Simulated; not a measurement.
```
CELL_PARAMETERS angstrom
3.22432 0.00000 0.00000
0.00000 3.22432 0.00000
0.00000 0.00000 3.22432
ATOMIC_POSITIONS crystal
Al 0.00000 0.00000 0.00000
Al 0.50000 0.50000 0.50000
```

Space group Im-3m; a cell that goes back to a database of computed crystals (as listed there, or changed since), not necessarily the ambient phase.

Level of theory: Kohn-Sham DFT of a periodic cell, HSE06, built-in PAW.

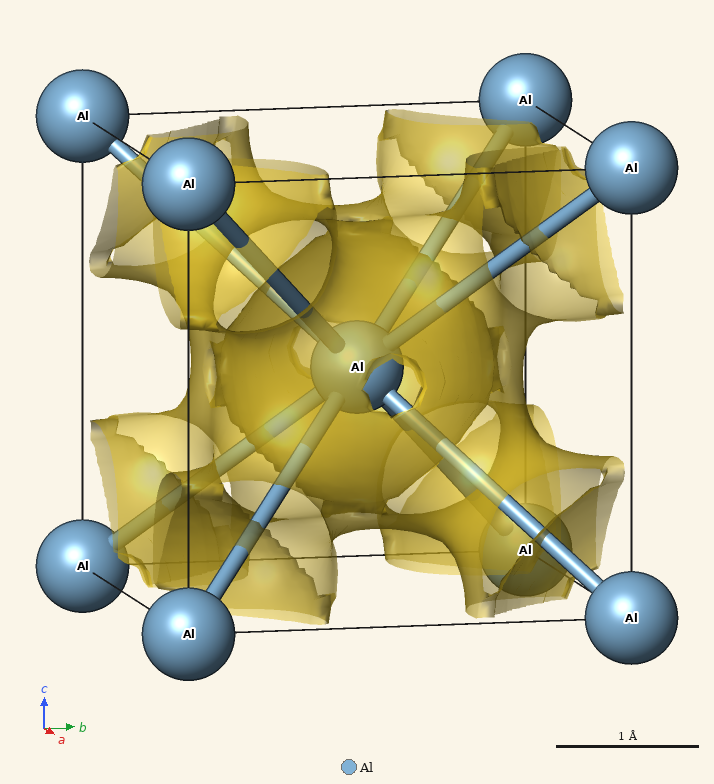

Al. Isosurface of the ELF at 0.55 (yellow), seen slightly off an axis. Only the valence region is drawn (cores and ρ < 0.01 e/Å³ removed). Sticks mark near contacts.

> Describe the localisation domains.

The ELF exceeds this value in one network that runs through the whole crystal, counted in one cell of 2 atoms. Regions shared between cells count once. There are no localised bonds or lone pairs at this value. Along the contacts the grid gives the following. Al–Al (2.79 Å): the ELF peaks at about 0.65 between the atoms.

A run of the HSE06 single point behind this needed 13 s on one NVIDIA H100 GPU, with 2 threads of AMD EPYC 7R13 (Zen 3). The host was shared, and the program was a development build.
